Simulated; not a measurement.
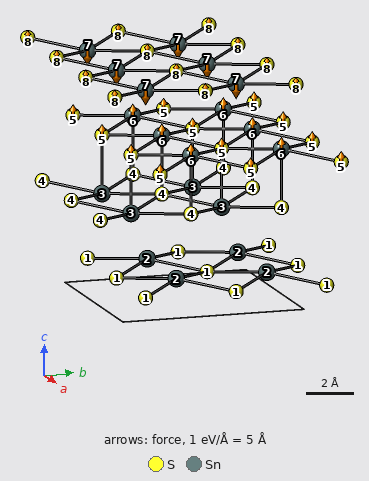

Starting geometry of a slab of composition SnS (cut from the Cmcm phase) with the computed forces as orange arrows. Style: ball-and-stick. Shown: the 2 × 2 repeat of the cell, outlined in the plane, without the vacuum, slightly off an axis.

Case: clean slab, lower half held. The slab is the (0 1 0) face of SnS. 4 atoms are held fixed.

Theory: DFT PBE, scalar-relativistic, plane waves, PAW. Settings: plane-wave cutoff 420 eV; k-point mesh 7 × 7 × 1; occupations gaussian; smearing width 0.05 eV; no spin polarisation; dipole correction; atoms relaxed in a fixed cell; force threshold 0.03 eV/Å; at most 70 steps.

Is this structure relaxed? If not, where do the atoms go?

Answer. It isn't relaxed: the largest force vector, on Sn7, is 0.14 eV/Å. The final displacements follow the starting forces only in part (cosine between the two patterns 0.57). After 1 accepted move (2 points after the start) the energy has fallen by 10.5 meV per cell of the calculation. Largest force component left free by the constraints: 0.14 eV/Å at the start, 0.028 eV/Å at the end. 1 step only repeated the SCF at the same geometry. The largest move is that of Sn7, 0.17 Å along the normal (−c). Largest moves by element: Sn 0.17 Å, S 0.07 Å. The cell doesn't change. Some distances before and after: S4–Sn6 2.600 → 2.616 Å, Sn7–S8 2.925 → 2.936 Å. Bond angles that change, for instance: Sn7–S8–Sn7 169.2° → 165.4°, S8–Sn7–S8 169.2° → 165.4°. The run took 49 s on 2 threads of Arm Neoverse V2, with other jobs on the host, peak memory 0.73 GiB.
